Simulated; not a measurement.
Run report: B₂₄HN₂₄ (charge −1), geometry relaxation (part 3 of 3)

The same run, continued: B₂₄HN₂₄ (defect cell, 49 atoms in the cell, total charge −1); DFT PBE, scalar-relativistic, plane waves, PAW, no spin polarisation; cutoff 420 eV, 3×3×3 k-mesh, Gaussian smearing of 0.01 eV. The structure derives from a Materials Project entry. It belongs to a series of runs on one base structure; here: H interstitial, charge -1, atoms relaxed at the host's cell.

Trajectory as extended XYZ (Å, eV, eV/Å), 5 frames, from step=1 to step=5
```
49
Lattice="0.0000 0.0000 8.3432 7.5365 -4.3512 0.0000 0.0000 8.7025 0.0000" Properties=species:S:1:pos:R:3:forces:R:3 step=1 energy=-13026.32723
B     0.0000    1.4506    2.2938    0.0000  -0.5376  -0.6008
B     3.7681   -0.7251    2.2613   -0.0877  -0.0385  -0.0307
B     2.5128    1.4507    2.2750   -0.5017  -0.2896   0.0975
B     1.2561    3.6258    2.2613   -0.0772  -0.0567  -0.0307
B     0.0000    5.8010    2.2750    0.0000   0.5793   0.0975
B     6.2804   -0.7254    2.2613    0.0772  -0.0567  -0.0307
B     5.0245    1.4505    2.2613    0.0105   0.0952  -0.0307
B     3.7684    3.6261    2.2613    0.0877  -0.0385  -0.0307
B     2.5120    5.8017    2.2613   -0.0105   0.0952  -0.0307
B     1.2563   -0.7253    2.2938   -0.4656   0.2688  -0.6008
B     6.2803    3.6259    2.2938    0.4656   0.2688  -0.6008
B     5.0238   -2.9005    2.2750    0.5017  -0.2896   0.0975
B     1.2563    0.7253    6.0493   -0.4656  -0.2688   0.6008
B     5.0245   -1.4505    6.0818    0.0105  -0.0952   0.0307
B     3.7681    0.7251    6.0818   -0.0877   0.0385   0.0307
B     2.5120    2.9008    6.0818   -0.0105  -0.0952   0.0307
B     1.2561    5.0766    6.0818   -0.0772   0.0567   0.0307
B     0.0000    2.9015    6.0682    0.0000  -0.5793  -0.0975
B     6.2804    0.7254    6.0818    0.0772   0.0567   0.0307
B     5.0238    2.9005    6.0682    0.5017   0.2896  -0.0975
B     3.7684    5.0763    6.0818    0.0877   0.0385   0.0307
B     2.5128   -1.4507    6.0682   -0.5017   0.2896  -0.0975
B     0.0000    7.2518    6.0493    0.0000   0.5376   0.6008
B     6.2803    5.0765    6.0493    0.4656  -0.2688   0.6008
N     0.0000    1.4514    6.0392    0.0000   0.5048  -0.5938
N     3.7685   -0.7253    6.0829    0.1466   0.0144   0.0182
N     2.5120    1.4503    6.0733    0.1947   0.1124  -0.0925
N     1.2561    3.6262    6.0829    0.0858   0.1197   0.0182
N     0.0000    5.8018    6.0733    0.0000  -0.2248  -0.0925
N     6.2805   -0.7250    6.0829   -0.0858   0.1197   0.0182
N     5.0242    1.4503    6.0829   -0.0608  -0.1342   0.0182
N     3.7681    3.6259    6.0829   -0.1466   0.0144   0.0182
N     2.5124    5.8015    6.0829    0.0608  -0.1342   0.0182
N     1.2570   -0.7257    6.0392    0.4371  -0.2524  -0.5938
N     6.2796    3.6255    6.0392   -0.4371  -0.2524  -0.5938
N     5.0245   -2.9009    6.0733   -0.1947   0.1124  -0.0925
N     1.2570    0.7257    2.3039    0.4371   0.2524   0.5938
N     5.0242   -1.4503    2.2603   -0.0608   0.1342  -0.0182
N     3.7685    0.7253    2.2603    0.1466  -0.0144  -0.0182
N     2.5124    2.9009    2.2603    0.0608   0.1342  -0.0182
N     1.2561    5.0762    2.2603    0.0858  -0.1197  -0.0182
N     0.0000    2.9007    2.2699    0.0000   0.2248   0.0925
N     6.2805    0.7250    2.2603   -0.0858  -0.1197  -0.0182
N     5.0245    2.9009    2.2699   -0.1947  -0.1124   0.0925
N     3.7681    5.0766    2.2603   -0.1466  -0.0144  -0.0182
N     2.5120   -1.4503    2.2699    0.1947  -0.1124   0.0925
N     0.0000    7.2510    2.3039    0.0000  -0.5048   0.5938
N     6.2796    5.0769    2.3039   -0.4371   0.2524   0.5938
H     0.0000    0.0000    0.0000    0.0000   0.0000   0.0000
49
Lattice="0.0000 0.0000 8.3432 7.5365 -4.3512 0.0000 0.0000 8.7025 0.0000" Properties=species:S:1:pos:R:3:forces:R:3 step=2 energy=-13026.46325
B     0.0000    1.4444    2.3303    0.0000  -0.2858   0.2644
B     3.7668   -0.7253    2.3300   -0.0394  -0.0218   0.0378
B     2.5093    1.4488    2.3760   -0.2559  -0.1478  -0.1215
B     1.2553    3.6248    2.3300   -0.0385  -0.0232   0.0378
B     0.0000    5.8049    2.3760    0.0000   0.2955  -0.1215
B     6.2813   -0.7264    2.3300    0.0385  -0.0232   0.0378
B     5.0250    1.4517    2.3300    0.0008   0.0450   0.0378
B     3.7697    3.6259    2.3300    0.0394  -0.0218   0.0378
B     2.5116    5.8029    2.3300   -0.0008   0.0450   0.0378
B     1.2509   -0.7222    2.3303   -0.2475   0.1429   0.2644
B     6.2857    3.6290    2.3303    0.2475   0.1429   0.2644
B     5.0272   -2.9025    2.3760    0.2559  -0.1478  -0.1215
B     1.2509    0.7222    6.0128   -0.2475  -0.1429  -0.2644
B     5.0250   -1.4517    6.0131    0.0008  -0.0450  -0.0378
B     3.7668    0.7253    6.0131   -0.0394   0.0218  -0.0378
B     2.5116    2.8995    6.0131   -0.0008  -0.0450  -0.0378
B     1.2553    5.0776    6.0131   -0.0385   0.0232  -0.0378
B     0.0000    2.8975    5.9671    0.0000  -0.2955   0.1215
B     6.2813    0.7264    6.0131    0.0385   0.0232  -0.0378
B     5.0272    2.9025    5.9671    0.2559   0.1478   0.1215
B     3.7697    5.0766    6.0131    0.0394   0.0218  -0.0378
B     2.5093   -1.4488    5.9671   -0.2559   0.1478   0.1215
B     0.0000    7.2581    6.0128    0.0000   0.2858  -0.2644
B     6.2857    5.0734    6.0128    0.2475  -0.1429  -0.2644
N     0.0000    1.4540    5.9205    0.0000   0.2434   0.1414
N     3.7687   -0.7255    6.0074    0.0778   0.0003  -0.0093
N     2.5107    1.4495    6.0038    0.1052   0.0608   0.1622
N     1.2560    3.6266    6.0074    0.0392   0.0672  -0.0093
N     0.0000    5.8034    6.0038    0.0000  -0.1215   0.1622
N     6.2805   -0.7247    6.0074   -0.0392   0.0672  -0.0093
N     5.0239    1.4502    6.0074   -0.0386  -0.0675  -0.0093
N     3.7678    3.6257    6.0074   -0.0778   0.0003  -0.0093
N     2.5127    5.8014    6.0074    0.0386  -0.0675  -0.0093
N     1.2592   -0.7270    5.9205    0.2108  -0.1217   0.1414
N     6.2773    3.6242    5.9205   -0.2108  -0.1217   0.1414
N     5.0259   -2.9017    6.0038   -0.1052   0.0608   0.1622
N     1.2592    0.7270    2.4226    0.2108   0.1217  -0.1414
N     5.0239   -1.4502    2.3357   -0.0386   0.0675   0.0093
N     3.7687    0.7255    2.3357    0.0778  -0.0003   0.0093
N     2.5127    2.9011    2.3357    0.0386   0.0675   0.0093
N     1.2560    5.0759    2.3357    0.0392  -0.0672   0.0093
N     0.0000    2.8991    2.3393    0.0000   0.1215  -0.1622
N     6.2805    0.7247    2.3357   -0.0392  -0.0672   0.0093
N     5.0259    2.9017    2.3393   -0.1052  -0.0608  -0.1622
N     3.7678    5.0767    2.3357   -0.0778  -0.0003   0.0093
N     2.5107   -1.4495    2.3393    0.1052  -0.0608  -0.1622
N     0.0000    7.2485    2.4226    0.0000  -0.2434  -0.1414
N     6.2773    5.0782    2.4226   -0.2108   0.1217  -0.1414
H     0.0000    0.0000    0.0000    0.0000   0.0000   0.0000
49
Lattice="0.0000 0.0000 8.3432 7.5365 -4.3512 0.0000 0.0000 8.7025 0.0000" Properties=species:S:1:pos:R:3:forces:R:3 step=3 energy=-13026.50100
B     0.0000    1.4422    2.3123    0.0000  -0.1407   0.0246
B     3.7667   -0.7257    2.2904   -0.0243  -0.0144   0.0006
B     2.5073    1.4476    2.3285   -0.1176  -0.0679   0.0104
B     1.2549    3.6249    2.2904   -0.0246  -0.0138   0.0006
B     0.0000    5.8073    2.3285    0.0000   0.1358   0.0104
B     6.2817   -0.7263    2.2904    0.0246  -0.0138   0.0006
B     5.0247    1.4520    2.2904   -0.0004   0.0282   0.0006
B     3.7698    3.6255    2.2904    0.0243  -0.0144   0.0006
B     2.5118    5.8033    2.2904    0.0004   0.0282   0.0006
B     1.2490   -0.7211    2.3123   -0.1218   0.0703   0.0246
B     6.2875    3.6301    2.3123    0.1218   0.0703   0.0246
B     5.0293   -2.9037    2.3285    0.1176  -0.0679   0.0104
B     1.2490    0.7211    6.0309   -0.1218  -0.0703  -0.0246
B     5.0247   -1.4520    6.0528   -0.0004  -0.0282  -0.0006
B     3.7667    0.7257    6.0528   -0.0243   0.0144  -0.0006
B     2.5118    2.8992    6.0528    0.0004  -0.0282  -0.0006
B     1.2549    5.0775    6.0528   -0.0246   0.0138  -0.0006
B     0.0000    2.8951    6.0147    0.0000  -0.1358  -0.0104
B     6.2817    0.7263    6.0528    0.0246   0.0138  -0.0006
B     5.0293    2.9037    6.0147    0.1176   0.0679  -0.0104
B     3.7698    5.0770    6.0528    0.0243   0.0144  -0.0006
B     2.5073   -1.4476    6.0147   -0.1176   0.0679  -0.0104
B     0.0000    7.2602    6.0309    0.0000   0.1407  -0.0246
B     6.2875    5.0723    6.0309    0.1218  -0.0703  -0.0246
N     0.0000    1.4554    5.9526    0.0000   0.1241  -0.0031
N     3.7686   -0.7252    6.0486    0.0420  -0.0084   0.0065
N     2.5109    1.4496    6.0475    0.0385   0.0222   0.0413
N     1.2563    3.6263    6.0486    0.0137   0.0405   0.0065
N     0.0000    5.8032    6.0475    0.0000  -0.0445   0.0413
N     6.2803   -0.7249    6.0486   -0.0137   0.0405   0.0065
N     5.0242    1.4501    6.0486   -0.0283  -0.0322   0.0065
N     3.7679    3.6260    6.0486   -0.0420  -0.0084   0.0065
N     2.5124    5.8013    6.0486    0.0283  -0.0322   0.0065
N     1.2604   -0.7277    5.9526    0.1074  -0.0620  -0.0031
N     6.2762    3.6235    5.9526   -0.1074  -0.0620  -0.0031
N     5.0257   -2.9016    6.0475   -0.0385   0.0222   0.0413
N     1.2604    0.7277    2.3905    0.1074   0.0620   0.0031
N     5.0242   -1.4501    2.2945   -0.0283   0.0322  -0.0065
N     3.7686    0.7252    2.2945    0.0420   0.0084  -0.0065
N     2.5124    2.9011    2.2945    0.0283   0.0322  -0.0065
N     1.2563    5.0761    2.2945    0.0137  -0.0405  -0.0065
N     0.0000    2.8993    2.2956    0.0000   0.0445  -0.0413
N     6.2803    0.7249    2.2945   -0.0137  -0.0405  -0.0065
N     5.0257    2.9016    2.2956   -0.0385  -0.0222  -0.0413
N     3.7679    5.0764    2.2945   -0.0420   0.0084  -0.0065
N     2.5109   -1.4496    2.2956    0.0385  -0.0222  -0.0413
N     0.0000    7.2471    2.3905    0.0000  -0.1241   0.0031
N     6.2762    5.0789    2.3905   -0.1074   0.0620   0.0031
H     0.0000    0.0000    0.0000    0.0000   0.0000   0.0000
49
Lattice="0.0000 0.0000 8.3432 7.5365 -4.3512 0.0000 0.0000 8.7025 0.0000" Properties=species:S:1:pos:R:3:forces:R:3 step=4 energy=-13026.50579
B     0.0000    1.4392    2.3098    0.0000   0.0003  -0.0056
B     3.7656   -0.7255    2.2776    0.0009  -0.0013  -0.0068
B     2.5061    1.4469    2.3214    0.0052   0.0030  -0.0100
B     1.2545    3.6239    2.2776   -0.0006   0.0014  -0.0068
B     0.0000    5.8086    2.3214    0.0000  -0.0060  -0.0100
B     6.2821   -0.7273    2.2776    0.0006   0.0014  -0.0068
B     5.0254    1.4529    2.2776   -0.0016  -0.0002  -0.0068
B     3.7709    3.6257    2.2776   -0.0009  -0.0013  -0.0068
B     2.5111    5.8041    2.2776    0.0016  -0.0002  -0.0068
B     1.2463   -0.7196    2.3098    0.0003  -0.0002  -0.0056
B     6.2902    3.6316    2.3098   -0.0003  -0.0002  -0.0056
B     5.0304   -2.9043    2.3214   -0.0052   0.0030  -0.0100
B     1.2463    0.7196    6.0333    0.0003   0.0002   0.0056
B     5.0254   -1.4529    6.0655   -0.0016   0.0002   0.0068
B     3.7656    0.7255    6.0655    0.0009   0.0013   0.0068
B     2.5111    2.8983    6.0655    0.0016   0.0002   0.0068
B     1.2545    5.0786    6.0655   -0.0006  -0.0014   0.0068
B     0.0000    2.8938    6.0218    0.0000   0.0060   0.0100
B     6.2821    0.7273    6.0655    0.0006  -0.0014   0.0068
B     5.0304    2.9043    6.0218   -0.0052  -0.0030   0.0100
B     3.7709    5.0768    6.0655   -0.0009   0.0013   0.0068
B     2.5061   -1.4469    6.0218    0.0052  -0.0030   0.0100
B     0.0000    7.2633    6.0333    0.0000  -0.0003   0.0056
B     6.2902    5.0708    6.0333   -0.0003   0.0002   0.0056
N     0.0000    1.4570    5.9519    0.0000  -0.0017  -0.0060
N     3.7693   -0.7258    6.0605   -0.0031   0.0005  -0.0029
N     2.5096    1.4489    6.0632    0.0020   0.0012  -0.0056
N     1.2560    3.6272    6.0605   -0.0011  -0.0029  -0.0029
N     0.0000    5.8046    6.0632    0.0000  -0.0023  -0.0056
N     6.2805   -0.7240    6.0605    0.0011  -0.0029  -0.0029
N     5.0233    1.4499    6.0605    0.0020   0.0024  -0.0029
N     3.7673    3.6254    6.0605    0.0031   0.0005  -0.0029
N     2.5132    5.8011    6.0605   -0.0020   0.0024  -0.0029
N     1.2618   -0.7285    5.9519   -0.0015   0.0009  -0.0060
N     6.2748    3.6227    5.9519    0.0015   0.0009  -0.0060
N     5.0270   -2.9023    6.0632   -0.0020   0.0012  -0.0056
N     1.2618    0.7285    2.3913   -0.0015  -0.0009   0.0060
N     5.0233   -1.4499    2.2826    0.0020  -0.0024   0.0029
N     3.7693    0.7258    2.2826   -0.0031  -0.0005   0.0029
N     2.5132    2.9014    2.2826   -0.0020  -0.0024   0.0029
N     1.2560    5.0753    2.2826   -0.0011   0.0029   0.0029
N     0.0000    2.8978    2.2799    0.0000   0.0023   0.0056
N     6.2805    0.7240    2.2826    0.0011   0.0029   0.0029
N     5.0270    2.9023    2.2799   -0.0020  -0.0012   0.0056
N     3.7673    5.0771    2.2826    0.0031  -0.0005   0.0029
N     2.5096   -1.4489    2.2799    0.0020  -0.0012   0.0056
N     0.0000    7.2455    2.3913    0.0000   0.0017   0.0060
N     6.2748    5.0797    2.3913    0.0015  -0.0009   0.0060
H     0.0000    0.0000    0.0000    0.0000   0.0000   0.0000
49
Lattice="0.0000 0.0000 8.3432 7.5365 -4.3512 0.0000 0.0000 8.7025 0.0000" Properties=species:S:1:pos:R:3:forces:R:3 step=5 energy=-13026.50579
B     0.0000    1.4392    2.3098    0.0000   0.0007  -0.0055
B     3.7656   -0.7255    2.2776    0.0009  -0.0013  -0.0067
B     2.5061    1.4469    2.3214    0.0055   0.0032  -0.0100
B     1.2545    3.6239    2.2776   -0.0007   0.0014  -0.0067
B     0.0000    5.8086    2.3214    0.0000  -0.0063  -0.0100
B     6.2821   -0.7273    2.2776    0.0007   0.0014  -0.0067
B     5.0254    1.4529    2.2776   -0.0016  -0.0001  -0.0067
B     3.7709    3.6257    2.2776   -0.0009  -0.0013  -0.0067
B     2.5111    5.8041    2.2776    0.0016  -0.0001  -0.0067
B     1.2463   -0.7196    2.3098    0.0006  -0.0004  -0.0055
B     6.2902    3.6316    2.3098   -0.0006  -0.0004  -0.0055
B     5.0304   -2.9043    2.3214   -0.0055   0.0032  -0.0100
B     1.2463    0.7196    6.0333    0.0006   0.0004   0.0055
B     5.0254   -1.4529    6.0655   -0.0016   0.0001   0.0067
B     3.7656    0.7255    6.0655    0.0009   0.0013   0.0067
B     2.5111    2.8983    6.0655    0.0016   0.0001   0.0067
B     1.2545    5.0786    6.0655   -0.0007  -0.0014   0.0067
B     0.0000    2.8938    6.0218    0.0000   0.0063   0.0100
B     6.2821    0.7273    6.0655    0.0007  -0.0014   0.0067
B     5.0304    2.9043    6.0218   -0.0055  -0.0032   0.0100
B     3.7709    5.0768    6.0655   -0.0009   0.0013   0.0067
B     2.5061   -1.4469    6.0218    0.0055  -0.0032   0.0100
B     0.0000    7.2633    6.0333    0.0000  -0.0007   0.0055
B     6.2902    5.0708    6.0333   -0.0006   0.0004   0.0055
N     0.0000    1.4570    5.9519    0.0000  -0.0016  -0.0061
N     3.7693   -0.7258    6.0605   -0.0031   0.0005  -0.0028
N     2.5096    1.4489    6.0632    0.0021   0.0012  -0.0055
N     1.2560    3.6272    6.0605   -0.0011  -0.0029  -0.0028
N     0.0000    5.8046    6.0632    0.0000  -0.0024  -0.0055
N     6.2805   -0.7240    6.0605    0.0011  -0.0029  -0.0028
N     5.0233    1.4499    6.0605    0.0020   0.0024  -0.0028
N     3.7673    3.6254    6.0605    0.0031   0.0005  -0.0028
N     2.5132    5.8011    6.0605   -0.0020   0.0024  -0.0028
N     1.2618   -0.7285    5.9519   -0.0014   0.0008  -0.0061
N     6.2748    3.6227    5.9519    0.0014   0.0008  -0.0061
N     5.0270   -2.9023    6.0632   -0.0021   0.0012  -0.0055
N     1.2618    0.7285    2.3913   -0.0014  -0.0008   0.0061
N     5.0233   -1.4499    2.2826    0.0020  -0.0024   0.0028
N     3.7693    0.7258    2.2826   -0.0031  -0.0005   0.0028
N     2.5132    2.9014    2.2826   -0.0020  -0.0024   0.0028
N     1.2560    5.0753    2.2826   -0.0011   0.0029   0.0028
N     0.0000    2.8978    2.2799    0.0000   0.0024   0.0055
N     6.2805    0.7240    2.2826    0.0011   0.0029   0.0028
N     5.0270    2.9023    2.2799   -0.0021  -0.0012   0.0055
N     3.7673    5.0771    2.2826    0.0031  -0.0005   0.0028
N     2.5096   -1.4489    2.2799    0.0021  -0.0012   0.0055
N     0.0000    7.2455    2.3913    0.0000   0.0016   0.0061
N     6.2748    5.0797    2.3913    0.0014  -0.0008   0.0061
H     0.0000    0.0000    0.0000    0.0000   0.0000   0.0000
```

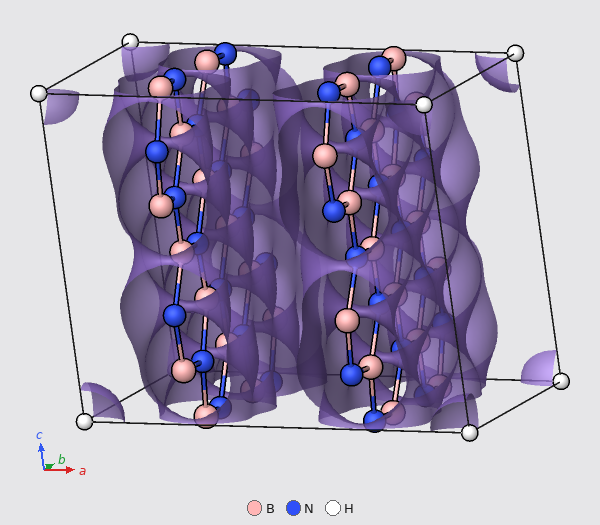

Figure 1. Isosurface of the valence pseudo-density at 0.15 e/Å³ (purple), seen slightly off an axis. Sticks mark near contacts. The outline is the calculation cell. At this value the density is joined into sheets; it holds about 95 % of the electrons treated as valence. It is pinched off along the B–H (2.72 Å) and N–H (2.80 Å) contacts. On the grid the lowest density along these lines, outside the cores, is 1.6 e/Å³ (B–N, 1.44 Å), 0.08 e/Å³ (B–H, 2.72 Å) and 0.08 e/Å³ (N–H, 2.80 Å). Core electrons are frozen (PAW), so the fields are smoothed inside the atomic spheres.

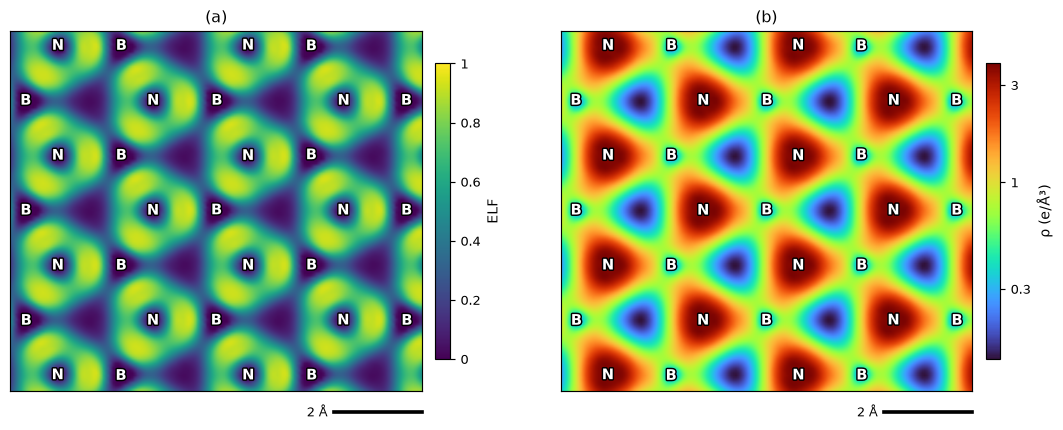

Figure 2. (a) ELF; (b) valence electron density on the (100) plane of the calculation cell. The plane passes through B and N nuclei. B–N (1.44 Å): ρ at the midpoint is about 1.8 e/Å³; the ELF peaks at about 0.95 between the atoms (a shared but strongly polarised pair). Away from the nuclei the density in this plane falls to 0.14 e/Å³ at its lowest.

Time and hardware: the PBE relaxation behind this (49 atoms in its input) needed 2.7 min (wall time) on 4 threads of Arm Neoverse N1, with a peak memory of 2.3 GiB. Command: `dft run input.yaml --threads 4 --pin off --max-ram 8192MiB --backend cpu --events-out ev --progress --plain --runs-dir out`. The machine was shared, so the time is rough. The program was a development build.
